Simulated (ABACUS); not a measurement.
Electronic-structure run, with input and output: HgTe (part 1 of 2)

The run: band-structure run of HgTe (F-43m, 2 atoms in the cell). Method and program: Kohn-Sham DFT of a periodic cell, B86bPBE, SPMS ONCV 1.0 PBE, no spin polarisation (ABACUS 3.10.1).

The structure derives from an entry of the Crystallography Open Database. It belongs to a series of runs on one base structure; here: bands on the converged density.

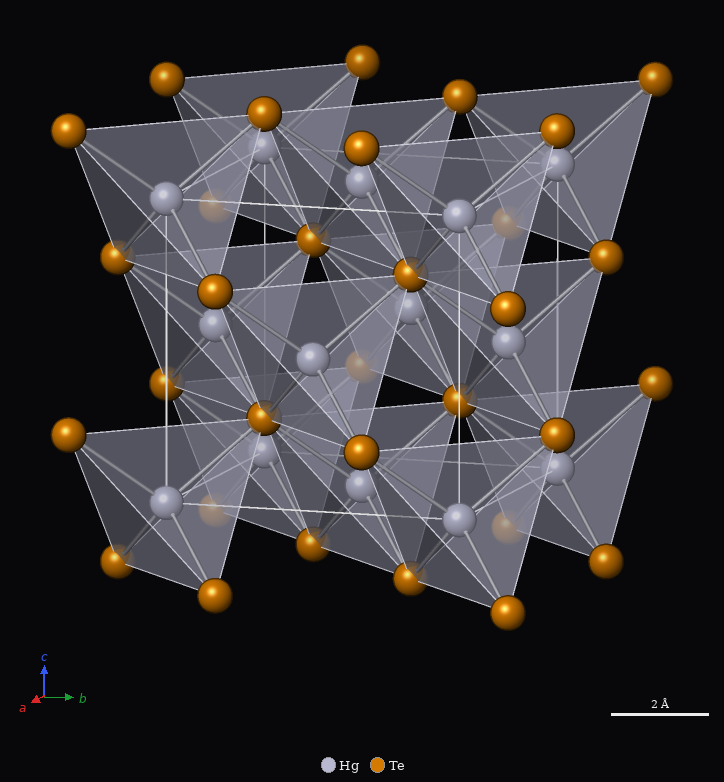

*The structure (polyhedral view of the cell 4 times as large as that of the calculation, set on its symmetry axes, seen slightly off an axis; polyhedra are completed across the faces of the cell).*

### Summary

| quantity | value |
| --- | --- |
| outcome | converged |
| space group (tolerance 0.01 Å) | F-43m (216) |
| electrons treated | 36 |
| Fermi energy of the self-consistent step | 9.508 eV |
| hardware | 4 threads of Intel Xeon (Granite Rapids), 16 GiB of memory available, shared host |

### Remarks

Spin–orbit coupling is left out, which matters for Hg.

### The input
```
INPUT_PARAMETERS
suffix              HgTe
calculation         nscf
basis_type          pw
pseudo_dir          ./
symmetry            -1
dft_functional      GGA_X_B86_MGC+GGA_C_PBE
ecutwfc             83.0
pseudo_rcut         10
nspin               1
nbands              28
ks_solver           dav
smearing_method     fd
smearing_sigma      0.00367493
scf_thr             1e-08
scf_nmax            100
mixing_type         broyden
mixing_beta         0.7
init_chg            file
pw_diag_thr         1e-07
out_band            1
kpar                4
```

### File STRU
```
ATOMIC_SPECIES
Hg 200.5920 80_Hg_20_1.9_2.5_pbe_n_v1.0.upf
Te 127.6000 52_Te_16_2.3_2.3_pbe_n_v1.0.upf

LATTICE_CONSTANT
1.8897261246

LATTICE_VECTORS
0.0000000000 3.2145000000 3.2145000000
3.2145000000 0.0000000000 3.2145000000
3.2145000000 3.2145000000 0.0000000000

ATOMIC_POSITIONS
Direct

Hg
0.0
1
0.0000000000 0.0000000000 0.0000000000 1 1 1

Te
0.0
1
0.2500000000 0.2500000000 0.2500000000 1 1 1
```

### File KPT
```
K_POINTS
12
Line
0.00000000 0.00000000 0.00000000 10 // G
0.50000000 0.00000000 0.50000000 10 // X
0.50000000 0.25000000 0.75000000 10 // W
0.37500000 0.37500000 0.75000000 10 // K
0.00000000 0.00000000 0.00000000 10 // G
0.50000000 0.50000000 0.50000000 10 // L
0.62500000 0.25000000 0.62500000 10 // U
0.50000000 0.25000000 0.75000000 10 // W
0.50000000 0.50000000 0.50000000 10 // L
0.37500000 0.37500000 0.75000000 1 // K
0.62500000 0.25000000 0.62500000 10 // U
0.50000000 0.00000000 0.50000000 1 // X
```

Launched with:
```bash
OMP_NUM_THREADS=1 mpirun -np 4 abacus > log
```

### Log
```
ABACUS v3.10.1

               Atomic-orbital Based Ab-initio Computation at UStc

 ------------------------------------------------------------------------------------

 READING GENERAL INFORMATION
                           global_out_dir = OUT.HgTe/
                           global_in_card = INPUT
                               pseudo_dir = ./
                              orbital_dir =
                                    DSIZE = 4
                                    GSIZE = 1

 READING UNITCELL INFORMATION
                                    ntype = 2
                  lattice constant (Bohr) = 1.88973
              lattice constant (Angstrom) = 1

 READING ATOM TYPE 1
                               atom label = Hg
                      L=0, number of zeta = 1
                      L=1, number of zeta = 1
                      L=2, number of zeta = 1
             number of atom for this type = 1

 READING ATOM TYPE 2
                               atom label = Te
                      L=0, number of zeta = 1
                      L=1, number of zeta = 1
                      L=2, number of zeta = 1
             number of atom for this type = 1

                        TOTAL ATOM NUMBER = 2
DIRECT COORDINATES
    atom                   x                   y                   z     mag                  vx                  vy                  vz
taud_Hg1            0.0000000000        0.0000000000        0.0000000000  0.0000        0.0000000000        0.0000000000        0.0000000000
taud_Te1            0.2500000000        0.2500000000        0.2500000000  0.0000        0.0000000000        0.0000000000        0.0000000000

                          Volume (Bohr^3) = 448.298
                             Volume (A^3) = 66.4308

 Lattice vectors: (Cartesian coordinate: in unit of a_0)
                   +0             +3.2145             +3.2145
              +3.2145                  +0             +3.2145
              +3.2145             +3.2145                  +0
 Reciprocal vectors: (Cartesian coordinate: in unit of 2 pi/a_0)
            -0.155545           +0.155545           +0.155545
            +0.155545           -0.155545           +0.155545
            +0.155545           +0.155545           -0.155545
 The esolver type has been set to : ksdft_pw

                PAO radial cut off (Bohr) = 10

 Read in pseudopotential file is 80_Hg_20_1.9_2.5_pbe_n_v1.0.upf
                     pseudopotential type = NC
          exchange-correlation functional = PBE
                 nonlocal core correction = 1
                        valence electrons = 20
                                     lmax = 3
                           number of zeta = 4
                     number of projectors = 7
                           L of projector = 0
                           L of projector = 0
                           L of projector = 1
                           L of projector = 1
                           L of projector = 2
                           L of projector = 2
                           L of projector = 3
 XC functional updated to : GGA_X_B86_MGC+GGA_C_PBE
          exchange-correlation functional = GGA_X_B86_MGC+GGA_C_PBE
                PAO radial cut off (Bohr) = 10

 Read in pseudopotential file is 52_Te_16_2.3_2.3_pbe_n_v1.0.upf
                     pseudopotential type = NC
          exchange-correlation functional = PBE
                 nonlocal core correction = 1
                        valence electrons = 16
                                     lmax = 2
                           number of zeta = 3
                     number of projectors = 6
                           L of projector = 0
                           L of projector = 0
                           L of projector = 1
                           L of projector = 1
                           L of projector = 2
                           L of projector = 2
 XC functional updated to : GGA_X_B86_MGC+GGA_C_PBE
          exchange-correlation functional = GGA_X_B86_MGC+GGA_C_PBE
     initial pseudo atomic orbital number = 19

 SETUP THE ELECTRONS NUMBER
            electron number of element Hg = 20
      total electron number of element Hg = 20
            electron number of element Te = 16
      total electron number of element Te = 16
            AUTOSET number of electrons:  = 36
                           occupied bands = 18
                                   NBANDS = 28
                                   NLOCAL = 18

%%%%%%%%%%%%%%%%%%%%%%%%%%%%%%%%%%%%%%%%%%%%%%%%%%%%%%%%%%%%%%%%%%%%%%%%%%%%%%%%%%%%%%%%%%%%%%%%%%%%%%%%%%
 Warning: the number of valence electrons in pseudopotential > 12 for Hg: [Xe] 4f14 5d10 6s2
 Warning: the number of valence electrons in pseudopotential > 6 for Te: [Kr] 4d10 5s2 5p4
 Pseudopotentials with additional electrons can yield (more) accurate outcomes, but may be less efficient.
 If you're confident that your chosen pseudopotential is appropriate, you can safely ignore this warning.
%%%%%%%%%%%%%%%%%%%%%%%%%%%%%%%%%%%%%%%%%%%%%%%%%%%%%%%%%%%%%%%%%%%%%%%%%%%%%%%%%%%%%%%%%%%%%%%%%%%%%%%%%%

 SETUP THE PLANE WAVE BASIS
 energy cutoff for charge/potential (unit:Ry) = 332
            fft grid for charge/potential = [ 50, 50, 50 ]
                        fft grid division = [ 1, 1, 1 ]
        big fft grid for charge/potential = [ 50, 50, 50 ]
                                     nbxx = 125000
                                     nrxx = 125000

 SETUP PLANE WAVES FOR CHARGE/POTENTIAL
                    number of plane waves = 45767
                         number of sticks = 1675

 PARALLEL PW FOR CHARGE/POTENTIAL
     PROC   COLUMNS(POT)             PW
        1           1675          45767
 --------------- sum -------------------
        1           1675          45767
                            number of |g| = 417
                                  max |g| = 30.0009
                                  min |g| = 0

----------- Double Check Mixing Parameters Begin ------------
mixing_type: broyden
mixing_beta: 0.7
mixing_gg0: 1
mixing_gg0_min: 0.1
mixing_ndim: 8
----------- Double Check Mixing Parameters End ------------

 SETUP K-POINTS
                                    nspin = 1
                                   nkstot = 102
K-POINTS DIRECT COORDINATES
 KPOINTS    DIRECT_X    DIRECT_Y    DIRECT_Z  WEIGHT
       1  0.00000000  0.00000000  0.00000000  1.0000
       2  0.05000000  0.00000000  0.05000000  1.0000
       3  0.10000000  0.00000000  0.10000000  1.0000
       4  0.15000000  0.00000000  0.15000000  1.0000
       5  0.20000000  0.00000000  0.20000000  1.0000
       6  0.25000000  0.00000000  0.25000000  1.0000
       7  0.30000000  0.00000000  0.30000000  1.0000
       8  0.35000000  0.00000000  0.35000000  1.0000
       9  0.40000000  0.00000000  0.40000000  1.0000
      10  0.45000000  0.00000000  0.45000000  1.0000
      11  0.50000000  0.00000000  0.50000000  1.0000
      12  0.50000000  0.02500000  0.52500000  1.0000
      13  0.50000000  0.05000000  0.55000000  1.0000
      14  0.50000000  0.07500000  0.57500000  1.0000
      15  0.50000000  0.10000000  0.60000000  1.0000
      16  0.50000000  0.12500000  0.62500000  1.0000
      17  0.50000000  0.15000000  0.65000000  1.0000
      18  0.50000000  0.17500000  0.67500000  1.0000
      19  0.50000000  0.20000000  0.70000000  1.0000
      20  0.50000000  0.22500000  0.72500000  1.0000
      21  0.50000000  0.25000000  0.75000000  1.0000
      22  0.48750000  0.26250000  0.75000000  1.0000
      23  0.47500000  0.27500000  0.75000000  1.0000
      24  0.46250000  0.28750000  0.75000000  1.0000
      25  0.45000000  0.30000000  0.75000000  1.0000
      26  0.43750000  0.31250000  0.75000000  1.0000
      27  0.42500000  0.32500000  0.75000000  1.0000
      28  0.41250000  0.33750000  0.75000000  1.0000
      29  0.40000000  0.35000000  0.75000000  1.0000
      30  0.38750000  0.36250000  0.75000000  1.0000
[... 72 further k points ...]

           k-point number in this process = 26
       minimum distributed K point number = 25

[... K-POINTS CARTESIAN COORDINATES: 26 rows ...]

[... K-POINTS DIRECT COORDINATES: 26 rows ...]

 SETUP PLANE WAVES FOR WAVE FUNCTIONS
     energy cutoff for wavefunc (unit:Ry) = 83
              fft grid for wave functions = [ 50, 50, 50 ]
                    number of plane waves = 6855
                         number of sticks = 475

 PARALLEL PW FOR WAVE FUNCTIONS
     PROC   COLUMNS(POT)             PW
        1            475           6855
 --------------- sum -------------------
        1            475           6855

 SETUP NONLOCAL PSEUDOPOTENTIALS IN PLANE WAVE BASIS
 Hg non-local projectors:
 projector 1 L=0
 projector 2 L=0
 projector 3 L=1
 projector 4 L=1
 projector 5 L=2
 projector 6 L=2
 projector 7 L=3
 Te non-local projectors:
 projector 1 L=0
 projector 2 L=0
 projector 3 L=1
 projector 4 L=1
 projector 5 L=2
 projector 6 L=2
      TOTAL NUMBER OF NONLOCAL PROJECTORS = 43

 Init Non-Local PseudoPotential table :
 Init Non-Local-Pseudopotential done.

                                     npwx = 5769

 Make real space PAO into reciprocal space.
       max mesh points in Pseudopotential = 1001
     dq(describe PAO in reciprocal space) = 0.01
                                    max q = 1098

 number of pseudo atomic orbitals for Hg is 4
WARNING: norm of atomic wavefunction # 4 of atomic type Hg is 0.999982, renormalized

 number of pseudo atomic orbitals for Te is 3
WARNING: norm of atomic wavefunction # 3 of atomic type Te is 0.999974, renormalized

 -------------------------------------------
 NONSELF-CONSISTENT
 -------------------------------------------
                                 init_chg = file
 try to read charge from file
 Read in the charge density: OUT.HgTe//HgTe-CHARGE-DENSITY.restart
```
